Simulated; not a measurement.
**CoSi₂: 7 runs along one coordinate**

System: CoSi₂ (Immm, 3 atoms in the cell).
Method: DFT PBE, scalar-relativistic, plane waves, PAW, no spin polarisation.

The 7 runs differ only in the geometry, by a strain of the cell at fixed fractional positions. Against run 4, the strain is εyy = −0.01 η, εyz = η and εzz = −0.01 η. The structure derives from an entry of the Crystallography Open Database.

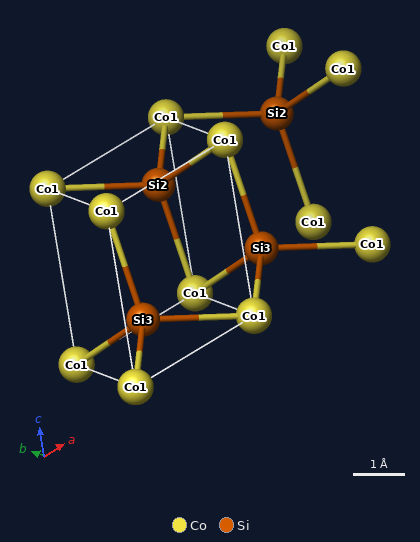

Figure 1. The structure of run 4 (ball-and-stick view of the reduced cell, repeated 2 × 1 × 1, seen slightly off an axis; atoms are numbered from 1 in the order of the input).

### Input of run 4
```yaml
crystal:
  lattice:
    - [0.0, 2.7000386007, 2.7000386007]
    - [2.6799390578, 0.0200995429, 2.6799390578]
    - [2.6799390578, 2.6799390578, 0.0200995429]
  atoms:
    - { symbol: Co, position: [0.0, 0.0, 0.0] }
    - { symbol: Si, position: [0.25, 0.25, 0.25] }
    - { symbol: Si, position: [0.75, 0.75, 0.75] }
basis:
  ecutwfc: 420
kpoints:
  mp_grid: { grid: [16, 16, 16] }
hamiltonian:
  xc: pbe
scf:
  occupations: { method: gaussian, width: 0.15 }
output:
  forces: true
  stress: true
  eigenvalues: true
```

Command:
```bash
dft run input.yaml --threads 1 --pin off --max-ram 2560MiB --backend cpu --events-out ev --progress --plain --runs-dir out
```

Run 5 differs from it as follows:
```diff
-    - [0.0, 2.7000386007, 2.7000386007]
-    - [2.6799390578, 0.0200995429, 2.6799390578]
-    - [2.6799390578, 2.6799390578, 0.0200995429]
+    - [0.0, 2.7100883722, 2.7100883722]
+    - [2.6799390578, 0.0301493144, 2.6799390578]
+    - [2.6799390578, 2.6799390578, 0.0301493144]
```

### Results, with one run withheld

| run | strain parameter η (%) | free energy per atom, from the lowest run given (meV) | pressure (GPa) |
| --- | --- | --- | --- |
| 1 | −3.7502 | 21.21 | 0.72 |
| 2 | −2.2501 | 5.07 | 0.18 |
| 3 | −0.3750 | 0.00 | 0.02 |
| 4 | 0.0000 | 1.01 | 0.05 |
| 5 | 0.3750 | ? | ? |
| 6 | 1.1251 | 8.11 | 0.28 |
| 7 | 1.5001 | 11.81 | 0.40 |

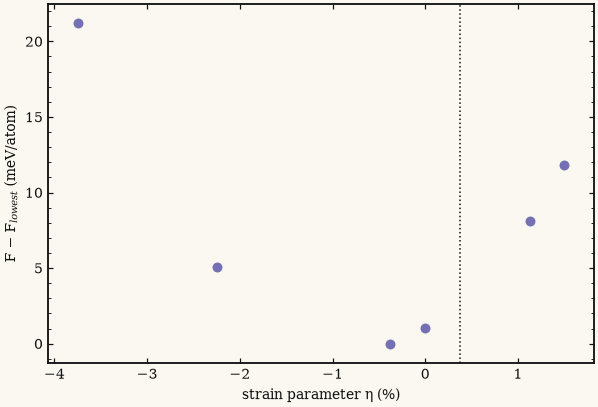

Figure 2. Free energy per atom of the runs given; the dotted line marks run 5.

What should run 5 give?

A cubic polynomial in the coordinate, fitted to the 6 runs given, misses them by at most 0.01 meV per atom. With x = η + 0.6250, it reads F = −0.29496 + 0.59176 x + 2.3985 x² + 0.0023299 x³ (meV per atom). At run 5 it gives 2.70 meV per atom, and the run itself gives 2.71. The fit has its minimum at η = −0.7484 %.

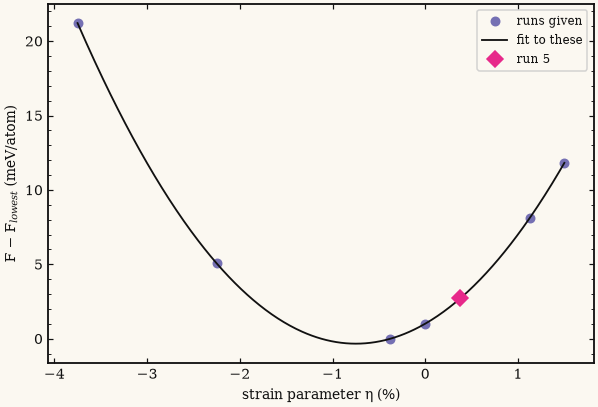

Figure 3. The fit and the withheld run.

### Output, shortened to warnings, some set-up lines, iterations and results (run 5)
```
Basis set: ecut = 420 eV, 745 PW (Γ), exchange–correlation on 54×54×54 points (8 copies of the dense FFT grid, shifted against one another)
Symmetry: 8 space group operations
k-points: 621 of 4096
Initial density: superposition of atomic densities (neutral atoms: chi_scale 0, normalization atom), corrected by the library's trained network
[...]
SCF iter   1: F=—  HF=-6399.172492 eV  |F-HF|=—  |Δ(HF+E_count)|=         —  Δρ=6.25e-3  dr2=1.51e-2  ethr=1.77e-3  ⟨swp⟩=5.0  Hψ=54090  notcnv=0
SCF iter   2: F=—  HF=-6399.171763 eV  |F-HF|=—  |Δ(HF+E_count)|=   7.29e-4  Δρ=3.24e-3  dr2=4.99e-3  ethr=6.04e-5  ⟨swp⟩=1.0  Hψ=15535  notcnv=0
SCF iter   3: F=—  HF=-6399.171591 eV  |F-HF|=—  |Δ(HF+E_count)|=   1.72e-4  Δρ=9.19e-4  dr2=2.27e-4  ethr=2.00e-5  ⟨swp⟩=1.8  Hψ=13807  notcnv=0
SCF iter   4: F=—  HF=-6399.171652 eV  |F-HF|=—  |Δ(HF+E_count)|=   6.17e-5  Δρ=5.13e-4  dr2=7.72e-5  ethr=9.08e-7  ⟨swp⟩=2.4  Hψ=17135  notcnv=0
SCF iter   5: F=—  HF=-6399.171652 eV  |F-HF|=—  |Δ(HF+E_count)|=   4.58e-7  Δρ=1.23e-4  dr2=6.56e-6  ethr=3.09e-7  ⟨swp⟩=1.7  Hψ=13214  notcnv=0
SCF iter   6: F=—  HF=-6399.171656 eV  |F-HF|=—  |Δ(HF+E_count)|=   3.94e-6  Δρ=1.32e-4  dr2=4.44e-6  ethr=2.62e-8  ⟨swp⟩=2.6  Hψ=15483  notcnv=0
SCF iter   7: F=—  HF=-6399.171656 eV  |F-HF|=—  |Δ(HF+E_count)|=   1.23e-7  Δρ=2.23e-5  dr2=1.52e-7  ethr=1.78e-8  ⟨swp⟩=2.3  Hψ=14803  notcnv=0
SCF iter   8: F=-6399.171656 eV  HF=-6399.171656 eV  |F-HF|=1.41e-8  |Δ(HF+E_count)|=   7.92e-9  Δρ=8.48e-6  dr2=1.74e-8  ethr=4.00e-10  ⟨swp⟩=4.6  Hψ=35540  notcnv=0
SCF 1 converged in 8 iterations: F = -6399.171656 eV  dr2 = 1.74e-8
SCF converged after 8 iterations
Free energy (F): -6399.171656 eV
Harris-Foulkes:  -6399.171656 eV  (|F-HF|=1.41e-8)
Internal energy: -6399.159868 eV  (E = F + TS)
E sigma→0 (E₀):  -6399.165762 eV
Entropy (-TS):   -0.011788 eV (-3.929 meV/atom)
Fermi energy:    12.838564 eV
--- Per-component energies (eV) ---
  E_band       = -284.854208
  E_kinetic    = 547.383775
  E_local      = -4098.827076  (includes V_loc(G=0)·N_el)
  E_nonlocal   = 501.223374
  E_hartree    = 1783.250812
  E_xc         = -274.043736
  E_vxc        = -305.180748  (∫ρ·V_xc dr)
  E_paw        = -2541.425684  (= ΣΔE_a)
  E_vpaw       = -495.944457  (= ΣTr[D̂ρ^β])
  E_aug_tail   = 0.000119  (compensation charges beyond the density's cutoff)
  E_ewald      = -2316.721453
  E_smearing   = -0.011788  (= −TS)
  E_closure    = 0.000000  (closes the sum)
  Σ components = -6399.171656   (vs F -6399.171656, Δ=0.00e0)
--- Forces (eV/Å), atoms counted from 1 ---
  atom   1  Co    -0.00000000    -0.00000000    -0.00000000
  atom   2  Si    -0.20214106    -0.00000000    -0.00000000
  atom   3  Si     0.20214106     0.00000000     0.00000000
  max |Σ_I F_I| component: 2.78e-17 eV/Å
--- Stress (GPa, compression-positive) ---
        0.131064      -0.000000      -0.000000
       -0.000000       0.091018      -3.375536
       -0.000000      -3.375536       0.091018
  P = ⅓ Tr σ = 0.1044 GPa (1.044 kbar)
```

Notes: The run has no spin polarisation, so a magnetic state may lie lower.

Cost: 7 timed runs behind this (PBE single point; inputs of 3 atoms) took 15 to 21 s of wall time each (median 16 s), on one thread of AMD EPYC 7R43 (Zen 3). The hosts were shared, so the times are rough. The program was a development build.
